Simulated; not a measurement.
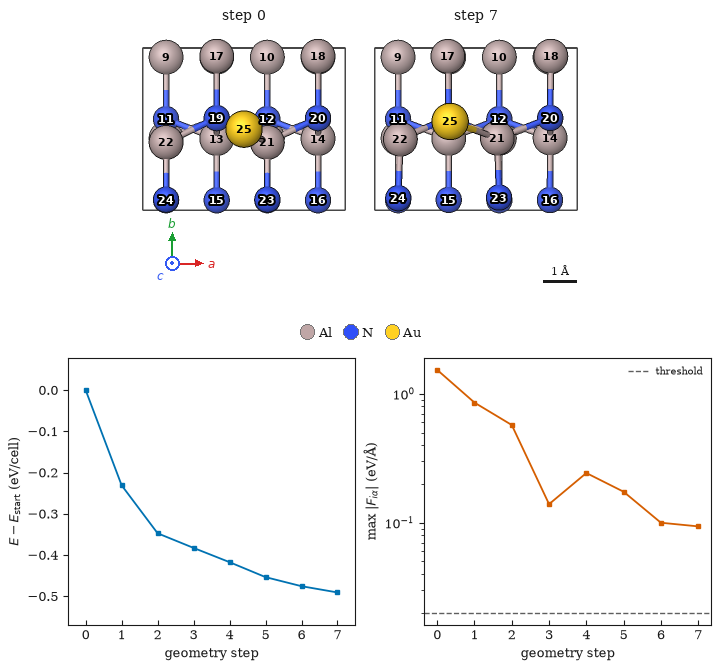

First and last geometry of a constrained relaxation of a slab of composition Al12AuN12 (cut from the P6_3mc phase), with the history of the run. The picture is a ball-and-stick view of the cell of the calculation, outlined in the plane, without the vacuum (origin shifted), seen along the c axis.

Case: Au put near a bridge Al-N site. The slab is the (1 0 0) face of AlN with Au on it. 12 atoms are held fixed.

Computed with DFT PBE+D3(BJ), scalar-relativistic, plane waves, PAW. Set-up: plane-wave cutoff 420 eV; k-point mesh 5 × 6 × 1; occupations gaussian; smearing width 0.05 eV; collinear spin; dipole correction; atoms relaxed in a fixed cell; force threshold 0.02 eV/Å; at most 70 steps.

Question: Read the history and describe the run.

Answer: The run was cut off at its time limit before the relaxation converged, so the last structure is only a point on the way. The atom that moves furthest is the Au atom (0.85 Å at 76° to the normal (−c side)). Largest moves by element: Au 0.85 Å, Al 0.24 Å, N 0.14 Å. The cell doesn't change. Among the contacts that change: Al–N 1.949 → 1.861 Å, Al–N 1.770 → 1.827 Å, Al–N 1.838 → 1.894 Å, Al–N 1.838 → 1.872 Å. Bond angles that change, for instance: N–Al–Au 119.9° → 136.9°, N–Al–Au 92.5° → 104.8°, Al–N–Al 115.5° → 105.2°. The energy falls by 0.491 eV per cell of the calculation in 7 geometry steps. Largest force component left free by the constraints: 1.5 eV/Å at the start, 0.094 eV/Å at the end.

| step | E − E(0), meV/atom | largest force component, eV/Å |
| --- | --- | --- |
| 0 | 0.00 | 1.5334 |
| 1 | -9.24 | 0.8547 |
| 2 | -13.89 | 0.5725 |
| 3 | -15.31 | 0.1392 |
| 4 | -16.69 | 0.2428 |
| 5 | -18.14 | 0.1737 |
| 6 | -19.02 | 0.0998 |
| 7 | -19.63 | 0.0935 |

Limits of the set-up: the periodic images lie only 5.0 Å apart, so the values are limited by the cell's size.

The PBE+D3(BJ) relaxation behind this (25 atoms in its input) was stopped at its time limit after 12 min of wall time on 4 threads of Intel Xeon Platinum 8488C (Sapphire Rapids), with a peak memory of 2.8 GiB. The command was `dft run input.yaml --threads 4 --pin off --max-ram 10240MiB --backend cpu --events-out ev --progress --plain --runs-dir out`. The host was shared, and the program was a development build.
